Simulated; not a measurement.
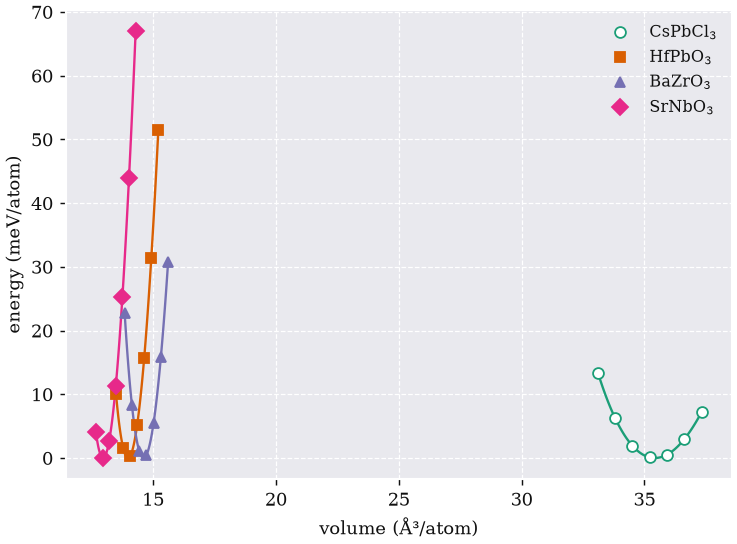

Plotted: energy against volume, with one curve for each compound, for BaZrO₃, CsPbCl₃, HfPbO₃ and SrNbO₃ (all in space group Pm-3m (No. 221)).

How it was computed, with an electronic-structure code: all-electron LAPW DFT, no spin polarisation; energies at scaled volumes of the given cell, shape and fractions fixed, counted from the fit's minimum, third-order Birch-Murnaghan fit. Level: PBEsol.

| setting | value |
| --- | --- |
| occupations | Fermi–Dirac |
| smearing width | 0.05 eV |
| potentials | all electron LAPW, scalar relativistic |

Settings that differ: CsPbCl3: k mesh 5×5×5; HfPbO3: k mesh 7×7×7; BaZrO3: k mesh 6×6×6; SrNbO3: k mesh 7×7×7.

> Order the curves by fitted equilibrium volume, smallest first.

SrNbO₃ 12.964, HfPbO₃ 13.979, BaZrO₃ 14.612, CsPbCl₃ 35.423 Å³/atom.

> Order the curves by fitted bulk modulus, smallest first.

CsPbCl₃ 24.9, BaZrO₃ 162.9, HfPbO₃ 176.3, SrNbO₃ 189.0 GPa.

Limits of the calculation: spin-orbit coupling left out, heavy elements (CsPbCl3, HfPbO3).

Timing: 4 timed runs behind this (PBEsol equation of state; inputs of 5 atoms) took 34 to 97 s of wall time each, on 4 threads of various Arm Neoverse and Intel Xeon processors. The hosts were shared, and the program was a development build.
